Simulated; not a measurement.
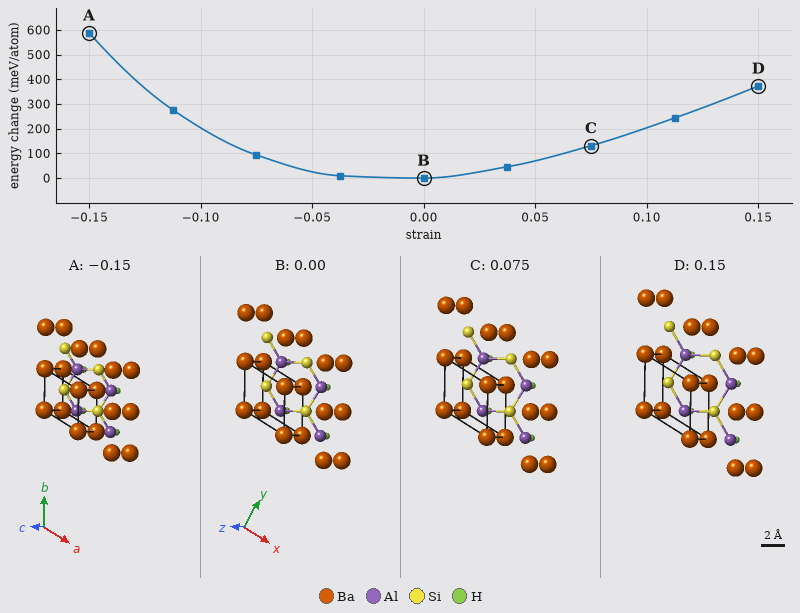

A crystal of BaAlSiH (P3m1): the cell is strained equally along x and y, with the atoms kept at their fractional coordinates. x, y and z are the Cartesian axes of the input. The lettered frames are marked on the plot. The picture is a ball-and-stick view of the cell of the calculation, repeated 2 × 2 × 1 with one cell outlined, seen along the c axis, with a slight tilt.

Method: DFT PBEsol, scalar-relativistic, plane waves, PAW. Set-up: plane-wave cutoff 420 eV; k-point mesh 9 × 9 × 6; occupations gaussian; smearing width 0.05 eV; no spin polarisation. Energies (free energies at the smearing named) are counted from the cell as listed in its source, which wasn't relaxed.

Q: Read off the main features of the energy profile.

A: The lowest computed point lies at the strain 0.00 (0 meV/atom). The end points stand at 588 meV/atom (−0.15) and 373 meV/atom (0.15). The unrelaxed reference is under a pressure of −2.2 GPa, which tilts the curve. The distortion keeps the space group P3m1. At the strain −0.15 the cell of the drawing goes a 4.334 → 3.684 Å, b 4.334 → 3.684 Å. The band gap on the mesh, 0.68 eV in the reference, closes at −0.15, 0.15.

The computed points:

```
 strain  energy change (meV/atom)
−0.1500                       588
−0.1125                       277
−0.0750                        94
−0.0375                         9
 0.0000                         0
 0.0375                        46
 0.0750                       131
 0.1125                       243
 0.1500                       373
```

Timing: 9 of the runs behind this (PBEsol single point; inputs of 4 atoms) took 6.8 to 10 s of wall time each (median 9.2 s), on one thread (processor not recorded). The program was a development build.
